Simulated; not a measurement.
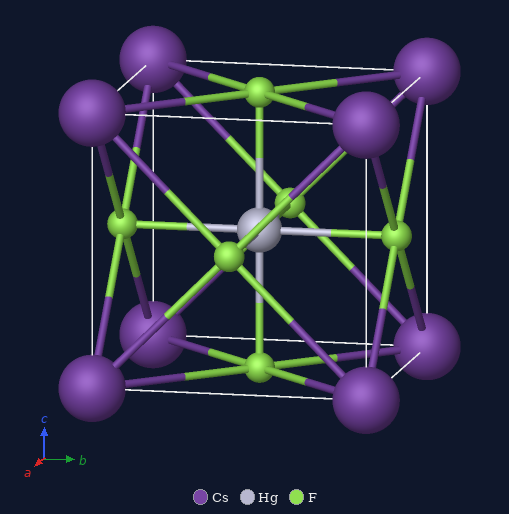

View slightly off an axis, drawn as a ball-and-stick model. One conventional unit cell is framed, with atoms on its boundary repeated.

CsHgF₃, cubic perovskite, space group Pm-3m (No. 221), a = 4.585 Å, b = 4.585 Å, c = 4.585 Å, α = 90.00°, β = 90.00°, γ = 90.00°. The structure comes from a structure as deposited in the Crystallography Open Database. Earlier steps of the study may have refined or changed the cell and positions. It was run through an electronic-structure code as a DFT input.

This one geometry was computed with an electronic-structure code (DFT, plane waves, PAW) at six levels of theory: PBE with spin-orbit coupling, r2SCAN0, HSE06, LDA, PBE and dielectric-dependent PBE0 (fraction 1/eps_inf of PBE). It was relaxed beforehand with r2SCAN.

Q: Which level gives the highest pressure at this volume, and what does that say about its equilibrium volume?

A: Highest: PBE with spin-orbit coupling (2.8 GPa) and PBE (3.0 GPa), which points to the largest equilibrium volume. Lowest, with the smallest volume: LDA (-3.8 GPa). Levels within 0.5 GPa of each other can't be told apart.

Q: How does the band gap change with the level of theory?

A: LDA: a gap of 0.44 eV, indirect; PBE with spin-orbit coupling: a gap of 0.56 eV, indirect; PBE: a gap of 0.67 eV, indirect; HSE06: a gap of 2.43 eV, indirect; r2SCAN0: a gap of 3.59 eV, indirect; dielectric-dependent PBE0 (fraction 1/eps_inf of PBE): a gap of 3.80 eV, indirect.

Q: Collect the results in a table.

A:
| level | cutoff (eV) | k-mesh of the run's cell | gap (eV) | pressure (GPa) |
| --- | --- | --- | --- | --- |
| PBE with spin-orbit coupling | 420 | 6×6×6 | 0.56 | 2.8 |
| r2SCAN0 | 500 | 4×4×4 | 3.59 | -1.0 |
| HSE06 | 420 | 4×4×4 | 2.43 | 0.9 |
| LDA | 420 | 6×6×6 | 0.44 | -3.8 |
| PBE | 420 | 6×6×6 | 0.67 | 3.0 |
| dielectric-dependent PBE0 (fraction 1/eps_inf of PBE) | 420 | 4×4×4 | 3.80 | 0.4 |

Gaps are taken on the k-mesh or band path of each run.

Wall time of the runs with 5 atoms in the input, where recorded: LDA single point, 1.4 s; PBE band structure, 2.3 s. They ran on 2 threads (processor not recorded). Launch command: `dft run input.yaml --threads 2 --pin off --max-ram 18432MiB --backend cpu --events-out ev --progress --plain --runs-dir out`. Each time covers all that its run computed. The program was a development build.
